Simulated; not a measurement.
**Run report: WN₂, geometry relaxation (part 1 of 2)**

The run: geometry relaxation of WN₂ (P-6m2, 3 atoms in the cell). Method and program: DFT PBEsol, scalar-relativistic, plane waves, PAW, PAW set soft_1, no spin polarisation.

The structure derives from a Materials Project entry.

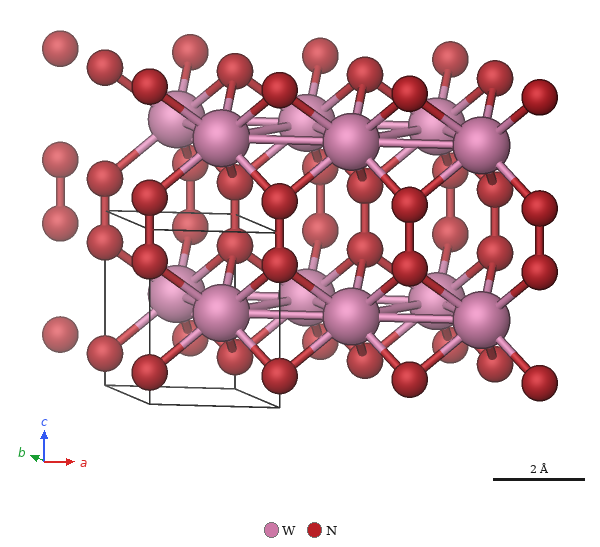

The structure as given in the input (ball-and-stick view of the cell of the calculation, repeated 3 × 2 × 2, seen slightly off an axis). An atom can appear more than once, as a periodic image.

## Input file
```yaml
crystal:
  lattice:
    - [2.9164117219, 0.0, 0.0]
    - [-1.4582058609, 2.525686639, 0.0]
    - [0.0, 0.0, 3.90110873]
  atoms:
    - { symbol: W, position: [0.66666667, 0.33333333, 0.5] }
    - { symbol: "N", position: [0.0, 0.0, 0.81824904] }
    - { symbol: "N", position: [0.0, 0.0, 0.18175096] }
basis:
  ecutwfc: 520.0
kpoints:
  mp_grid: { grid: [12, 12, 8] }
hamiltonian:
  xc: pbesol
  pseudopotentials: { kind: paw, paw: { folder: soft_1 } }
scf:
  occupations: { method: gaussian, width: 0.02 }
output:
  forces: true
  stress: true
  eigenvalues: true
  write_density: true
  write_potential: true
  elf: true
  volumetric_format: npy
relax:
  adjacent_minimum: "off"
  f_tol: 0.005
  max_steps: 80
  cell: { stress_tol: 0.05 }
```

Machine: 2 threads of Arm Neoverse N1, 98 GiB of memory available, shared host.

Launched with:
```bash
dft run input.yaml --threads 2 --pin off --max-ram 4096MiB --backend cpu --events-out ev --progress --plain --runs-dir out
```

## The program's output
```
Warning: [file] the record states the generating functional pbe (its physics header spells it `PBE`), which answers neither for hamiltonian.xc's functional nor for the pbesol family's — results may be inconsistent (PPs are generated against a specific XC)
Warning: [file] the record states the generating functional pbe (its physics header spells it `PBE`), which answers neither for hamiltonian.xc's functional nor for the pbesol family's — results may be inconsistent (PPs are generated against a specific XC)
Engine: dft, aarch64-unknown-linux-gnu
Pseudopotentials: kind: paw
Pseudopotential: W, paw, valence charge 14, recommended cutoff 420 eV (normal), [file]
Pseudopotential: N, paw, valence charge 5, recommended cutoff 420 eV (normal), [file]
Functional definition: PBEsol
  exchange = pbesol_x
  correlation = pbesol_c
Crystal: 3 atoms, lattice volume = 28.735 Å³
Basis set: ecut = 520 eV, 759 PW (Γ), exchange–correlation on 48×48×60 points (8 copies of the dense FFT grid, shifted against one another)
Bands: 16, of which v1, the nominal top of the filled ones, is band 12 counted from 1 (11 counted from 0)
Symmetry: 12 space group operations
Space group: P-6m2 (ITA 187), of the structure as read, at distance tolerance 3.1e-5 Å
k-points: 95 of 1152 (time reversal used)
Non-local potential: W, projectors of the file, l = 0: 3, l = 1: 2, l = 2: 2, l = 3: 1
Non-local potential: N, projectors of the file, l = 0: 2, l = 1: 2, l = 2: 1
PAW form: soft (Blöchl's): semilocal exchange-correlation on the pseudo side does not see the compensation charge
PAW frozen core: W, regenerated for the run's functional, and the local potential with it (the file was generated under x = pbe(κ = 0.804, μ = 0.2195149727645171), c = pbe(β = 0.06672455060314922))
PAW frozen core: N, regenerated for the run's functional, and the local potential with it (the file was generated under x = pbe(κ = 0.804, μ = 0.2195149727645171), c = pbe(β = 0.06672455060314922))
PAW one-centre angular grid: W, 590 points (default); XC on 64 Gauss nodes
PAW one-centre angular grid: N, 110 points (default); XC on 64 Gauss nodes
Initial density: superposition of atomic densities (chi_scale 0.1, normalization cell, long waves kept (reshape's long-wave potential 0.00 eV rms))
Initial wavefunctions: pseudopotential atomic-orbital guess
Functional: x = pbesol(κ = 0.804, μ = 0.12345679012345678), c = pbesol(β = 0.046)
SCF iter   1: F=—  HF=-11016.610488 eV  |F-HF|=—  |Δ(HF+E_count)|=         —  Δρ=9.74e-2  dr2=1.98e0  ethr=3.10e-3  ⟨swp⟩=6.0  Hψ=6980  notcnv=0
preconditioner: auto → none  [insulator: Δε(μ)=1.211 eV  Ē_g=12.082 eV  σ=0.020 eV  W_gap=1.00  n_scr=8 (ndim 8)  ℏωp=27.7 eV  f_vac=0.000  D(μ)=0.00/eV (n_scr^D=0)  ε∞_Penn≈6.3]
SCF iter   2: F=—  HF=-11015.990423 eV  |F-HF|=—  |Δ(HF+E_count)|=   6.20e-1  Δρ=3.54e-2  dr2=1.96e-1  ethr=3.10e-3  ⟨swp⟩=2.0  Hψ=3230  notcnv=0
SCF iter   3: F=—  HF=-11015.963226 eV  |F-HF|=—  |Δ(HF+E_count)|=   2.72e-2  Δρ=1.05e-2  dr2=1.51e-2  ethr=8.17e-4  ⟨swp⟩=2.0  Hψ=1916  notcnv=0
SCF iter   4: F=—  HF=-11015.962676 eV  |F-HF|=—  |Δ(HF+E_count)|=   5.50e-4  Δρ=1.11e-3  dr2=1.61e-4  ethr=6.29e-5  ⟨swp⟩=2.5  Hψ=2301  notcnv=0
SCF iter   5: F=—  HF=-11015.962686 eV  |F-HF|=—  |Δ(HF+E_count)|=   9.91e-6  Δρ=1.54e-4  dr2=3.38e-6  ethr=6.69e-7  ⟨swp⟩=2.5  Hψ=2380  notcnv=0
SCF iter   6: F=—  HF=-11015.962684 eV  |F-HF|=—  |Δ(HF+E_count)|=   1.68e-6  Δρ=3.29e-5  dr2=8.24e-8  ethr=4.17e-10  ⟨swp⟩=7.2  Hψ=10412  notcnv=0
SCF iter   7: F=-11015.962684 eV  HF=-11015.962684 eV  |F-HF|=3.97e-10  |Δ(HF+E_count)|=   1.43e-8  Δρ=3.46e-6  dr2=1.01e-9  ethr=3.44e-10  ⟨swp⟩=6.0  Hψ=9064  notcnv=0
SCF 1 converged in 7 iterations: F = -11015.962684 eV  dr2 = 1.01e-9
  greatest PAW one-centre occupation: 0.999 electrons in one spin orbital (limit 2), on the W atom at site 0 (counted from 0), in its partial waves of l = 0
relax step   1: F+E_penalty+E_count = -11015.96268436 eV  Δ(F+E_penalty+E_count) = +0.000e0 eV  max|allowed force component| = 2.973e-3 eV/Å  Δτ_max = 0.0000 Å  P = -6.023 GPa  Ω = 28.735 Å³  (7 SCF iters, dr2 threshold 1.00e-7 eV, accepted)
Crystal: 3 atoms, lattice volume = 28.091 Å³
Initial density: handed on by an earlier stage of this run
Initial wavefunctions: those handed on with the density
iter 1 solved again at ethr=1.19e-5 eV; its pass at ethr=3.10e-3 eV (dr2=2.87e-3 eV) is discarded
SCF iter   1: F=—  HF=-11015.970013 eV  |F-HF|=—  |Δ(HF+E_count)|=         —  Δρ=3.18e-3  dr2=3.16e-3  ethr=1.19e-5  ⟨swp⟩=2.0  Hψ=10514  notcnv=0
preconditioner: auto → none  [insulator: Δε(μ)=1.110 eV  Ē_g=12.084 eV  σ=0.020 eV  W_gap=1.00  n_scr=8 (ndim 8)  ℏωp=28.0 eV  f_vac=0.000  D(μ)=0.00/eV (n_scr^D=0)  ε∞_Penn≈6.4]
SCF iter   2: F=—  HF=-11015.968948 eV  |F-HF|=—  |Δ(HF+E_count)|=   1.06e-3  Δρ=9.54e-4  dr2=1.39e-4  ethr=1.19e-5  ⟨swp⟩=2.0  Hψ=2594  notcnv=0
SCF iter   3: F=—  HF=-11015.968951 eV  |F-HF|=—  |Δ(HF+E_count)|=   3.25e-6  Δρ=3.36e-4  dr2=1.36e-5  ethr=5.80e-7  ⟨swp⟩=2.3  Hψ=2377  notcnv=0
iter 4 did not close the SCF: its close was put off for the readings that it lacked (scf_convergence_deferred on its scf_iter line)
SCF iter   4: F=-11015.968957 eV  HF=-11015.968957 eV  |F-HF|=7.75e-8  |Δ(HF+E_count)|=   5.71e-6  Δρ=3.59e-5  dr2=1.48e-7  ethr=5.66e-8  ⟨swp⟩=2.0  Hψ=2283  notcnv=0
iter 5 did not close the SCF: its close was put off for the readings that it lacked (scf_convergence_deferred on its scf_iter line)
SCF iter   5: F=-11015.968957 eV  HF=-11015.968957 eV  |F-HF|=3.33e-10  |Δ(HF+E_count)|=   1.03e-7  Δρ=5.54e-6  dr2=4.89e-9  ethr=6.17e-10  ⟨swp⟩=2.9  Hψ=2781  notcnv=0
SCF iter   6: F=-11015.968957 eV  HF=-11015.968957 eV  |F-HF|=3.64e-12  |Δ(HF+E_count)|=   1.44e-9  Δρ=7.44e-7  dr2=5.77e-11  ethr=2.04e-11  ⟨swp⟩=5.4  Hψ=8253  notcnv=0
SCF 2 converged in 6 iterations: F = -11015.968957 eV  dr2 = 5.77e-11
relax step   2: F+E_penalty+E_count = -11015.96895724 eV  Δ(F+E_penalty+E_count) = -6.273e-3 eV  max|allowed force component| = 1.225e-1 eV/Å  Δτ_max = 0.0025 Å  P = +1.577 GPa  Ω = 28.091 Å³  energy of the carried Pulay correction = +6.329e-5 eV  (6 SCF iters, dr2 threshold 3.00e-7 eV, accepted)
Crystal: 3 atoms, lattice volume = 28.261 Å³
iter 1 solved again at ethr=1.33e-6 eV; its pass at ethr=3.10e-3 eV (dr2=3.20e-4 eV) is discarded
SCF iter   1: F=—  HF=-11015.972022 eV  |F-HF|=—  |Δ(HF+E_count)|=         —  Δρ=1.12e-3  dr2=3.22e-4  ethr=1.33e-6  ⟨swp⟩=2.0  Hψ=10815  notcnv=0
preconditioner: auto → none  [insulator: Δε(μ)=1.149 eV  Ē_g=12.052 eV  σ=0.020 eV  W_gap=1.00  n_scr=8 (ndim 8)  ℏωp=27.9 eV  f_vac=0.001  D(μ)=0.00/eV (n_scr^D=0)  ε∞_Penn≈6.4]
SCF iter   2: F=—  HF=-11015.971940 eV  |F-HF|=—  |Δ(HF+E_count)|=   8.18e-5  Δρ=4.89e-4  dr2=2.63e-5  ethr=1.33e-6  ⟨swp⟩=2.1  Hψ=2101  notcnv=0
SCF iter   3: F=—  HF=-11015.971936 eV  |F-HF|=—  |Δ(HF+E_count)|=   3.93e-6  Δρ=1.44e-4  dr2=1.72e-6  ethr=1.10e-7  ⟨swp⟩=2.1  Hψ=2187  notcnv=0
iter 4 did not close the SCF: its close was put off for the readings that it lacked (scf_convergence_deferred on its scf_iter line)
SCF iter   4: F=-11015.971936 eV  HF=-11015.971936 eV  |F-HF|=1.18e-8  |Δ(HF+E_count)|=   3.72e-7  Δρ=1.61e-5  dr2=1.77e-8  ethr=7.15e-9  ⟨swp⟩=2.3  Hψ=2269  notcnv=0
iter 5 did not close the SCF: its close was put off for the readings that it lacked (scf_convergence_deferred on its scf_iter line)
SCF iter   5: F=-11015.971936 eV  HF=-11015.971936 eV  |F-HF|=2.66e-10  |Δ(HF+E_count)|=   1.36e-8  Δρ=2.15e-6  dr2=4.79e-10  ethr=7.37e-11  ⟨swp⟩=2.7  Hψ=2593  notcnv=0
SCF iter   6: F=-11015.971936 eV  HF=-11015.971936 eV  |F-HF|=5.46e-12  |Δ(HF+E_count)|=  3.37e-10  Δρ=2.51e-7  dr2=6.85e-12  ethr=1.99e-12  ⟨swp⟩=4.8  Hψ=7715  notcnv=0
SCF 3 converged in 6 iterations: F = -11015.971936 eV  dr2 = 6.85e-12
relax step   3: F+E_penalty+E_count = -11015.97193632 eV  Δ(F+E_penalty+E_count) = -2.979e-3 eV  max|allowed force component| = 7.003e-2 eV/Å  Δτ_max = 0.0017 Å  P = -0.059 GPa  Ω = 28.261 Å³  energy of the carried Pulay correction = +4.910e-5 eV  (6 SCF iters, dr2 threshold 3.00e-7 eV, accepted)
Crystal: 3 atoms, lattice volume = 28.257 Å³
iter 1 solved again at ethr=6.45e-9 eV; its pass at ethr=3.10e-3 eV (dr2=1.55e-6 eV) is discarded
SCF iter   1: F=—  HF=-11015.971988 eV  |F-HF|=—  |Δ(HF+E_count)|=         —  Δρ=1.18e-4  dr2=1.86e-6  ethr=6.45e-9  ⟨swp⟩=2.1  Hψ=9981  notcnv=0
preconditioner: auto → none  [insulator: Δε(μ)=1.151 eV  Ē_g=12.049 eV  σ=0.020 eV  W_gap=1.00  n_scr=8 (ndim 8)  ℏωp=27.9 eV  f_vac=0.001  D(μ)=0.00/eV (n_scr^D=0)  ε∞_Penn≈6.4]
iter 2 did not close the SCF: its close was put off for the readings that it lacked (scf_convergence_deferred on its scf_iter line)
SCF iter   2: F=-11015.971984 eV  HF=-11015.971984 eV  |F-HF|=3.53e-8  |Δ(HF+E_count)|=   3.84e-6  Δρ=4.59e-5  dr2=1.96e-7  ethr=6.45e-9  ⟨swp⟩=2.1  Hψ=2078  notcnv=0
iter 3 did not close the SCF: its close was put off for the readings that it lacked (scf_convergence_deferred on its scf_iter line)
SCF iter   3: F=-11015.971984 eV  HF=-11015.971984 eV  |F-HF|=2.78e-9  |Δ(HF+E_count)|=   1.11e-9  Δρ=7.99e-6  dr2=3.32e-9  ethr=8.19e-10  ⟨swp⟩=2.0  Hψ=2099  notcnv=0
iter 4 did not close the SCF: its close was put off for the readings that it lacked (scf_convergence_deferred on its scf_iter line)
SCF iter   4: F=-11015.971984 eV  HF=-11015.971984 eV  |F-HF|=4.91e-11  |Δ(HF+E_count)|=   2.89e-9  Δρ=7.66e-7  dr2=1.07e-10  ethr=1.38e-11  ⟨swp⟩=2.5  Hψ=2244  notcnv=0
iter 5 did not close the SCF: its close was put off for the readings that it lacked (scf_convergence_deferred on its scf_iter line)
SCF iter   5: F=-11015.971984 eV  HF=-11015.971984 eV  |F-HF|=9.09e-12  |Δ(HF+E_count)|=  1.27e-11  Δρ=1.48e-7  dr2=2.58e-12  ethr=1.00e-12  ⟨swp⟩=2.2  Hψ=2246  notcnv=0
SCF iter   6: F=-11015.971984 eV  HF=-11015.971984 eV  |F-HF|=5.46e-12  |Δ(HF+E_count)|=  1.82e-12  Δρ=2.50e-8  dr2=1.13e-13  ethr=1.00e-12  ⟨swp⟩=4.1  Hψ=6382  notcnv=0
SCF 4 converged in 6 iterations: F = -11015.971984 eV  dr2 = 1.13e-13
relax step   4: F+E_penalty+E_count = -11015.97198393 eV  Δ(F+E_penalty+E_count) = -4.761e-5 eV  max|allowed force component| = 4.746e-2 eV/Å  Δτ_max = 0.0004 Å  P = -0.052 GPa  Ω = 28.257 Å³  energy of the carried Pulay correction = +4.935e-5 eV  (6 SCF iters, dr2 threshold 3.00e-7 eV, accepted)
Crystal: 3 atoms, lattice volume = 28.251 Å³
iter 1 solved again at ethr=3.49e-8 eV; its pass at ethr=3.10e-3 eV (dr2=8.38e-6 eV) is discarded
SCF iter   1: F=—  HF=-11015.972028 eV  |F-HF|=—  |Δ(HF+E_count)|=         —  Δρ=2.44e-4  dr2=9.58e-6  ethr=3.49e-8  ⟨swp⟩=2.1  Hψ=9165  notcnv=0
preconditioner: auto → none  [insulator: Δε(μ)=1.153 eV  Ē_g=12.052 eV  σ=0.020 eV  W_gap=1.00  n_scr=8 (ndim 8)  ℏωp=27.9 eV  f_vac=0.001  D(μ)=0.00/eV (n_scr^D=0)  ε∞_Penn≈6.4]
SCF iter   2: F=—  HF=-11015.972023 eV  |F-HF|=—  |Δ(HF+E_count)|=   5.51e-6  Δρ=9.03e-5  dr2=9.87e-7  ethr=3.49e-8  ⟨swp⟩=2.2  Hψ=2141  notcnv=0
iter 3 did not close the SCF: its close was put off for the readings that it lacked (scf_convergence_deferred on its scf_iter line)
SCF iter   3: F=-11015.972023 eV  HF=-11015.972023 eV  |F-HF|=1.30e-8  |Δ(HF+E_count)|=   9.62e-9  Δρ=1.62e-5  dr2=1.48e-8  ethr=4.11e-9  ⟨swp⟩=2.0  Hψ=2112  notcnv=0
iter 4 did not close the SCF: its close was put off for the readings that it lacked (scf_convergence_deferred on its scf_iter line)
SCF iter   4: F=-11015.972023 eV  HF=-11015.972023 eV  |F-HF|=3.82e-11  |Δ(HF+E_count)|=   1.40e-8  Δρ=1.54e-6  dr2=2.79e-10  ethr=6.15e-11  ⟨swp⟩=2.2  Hψ=1952  notcnv=0
iter 5 did not close the SCF: its close was put off for the readings that it lacked (scf_convergence_deferred on its scf_iter line)
SCF iter   5: F=-11015.972023 eV  HF=-11015.972023 eV  |F-HF|=1.82e-12  |Δ(HF+E_count)|=  4.37e-11  Δρ=2.51e-7  dr2=7.69e-12  ethr=1.16e-12  ⟨swp⟩=2.0  Hψ=2275  notcnv=0
SCF iter   6: F=-11015.972023 eV  HF=-11015.972023 eV  |F-HF|=0.00e0  |Δ(HF+E_count)|=  3.64e-12  Δρ=5.93e-8  dr2=9.18e-13  ethr=1.00e-12  ⟨swp⟩=4.7  Hψ=6737  notcnv=0
SCF 5 converged in 6 iterations: F = -11015.972023 eV  dr2 = 9.18e-13
relax step   5: F+E_penalty+E_count = -11015.97202298 eV  Δ(F+E_penalty+E_count) = -3.905e-5 eV  max|allowed force component| = 8.119e-5 eV/Å  Δτ_max = 0.0008 Å  P = -0.003 GPa  Ω = 28.251 Å³  energy of the carried Pulay correction = +5.002e-5 eV  (6 SCF iters, dr2 threshold 1.41e-7 eV, accepted)
Initial wavefunctions: pseudopotential atomic-orbital guess (no wavefunctions were taken with the density)
iter 1 solved again at ethr=1.03e-7 eV; its pass at ethr=3.10e-3 eV (dr2=2.47e-5 eV) is discarded
```
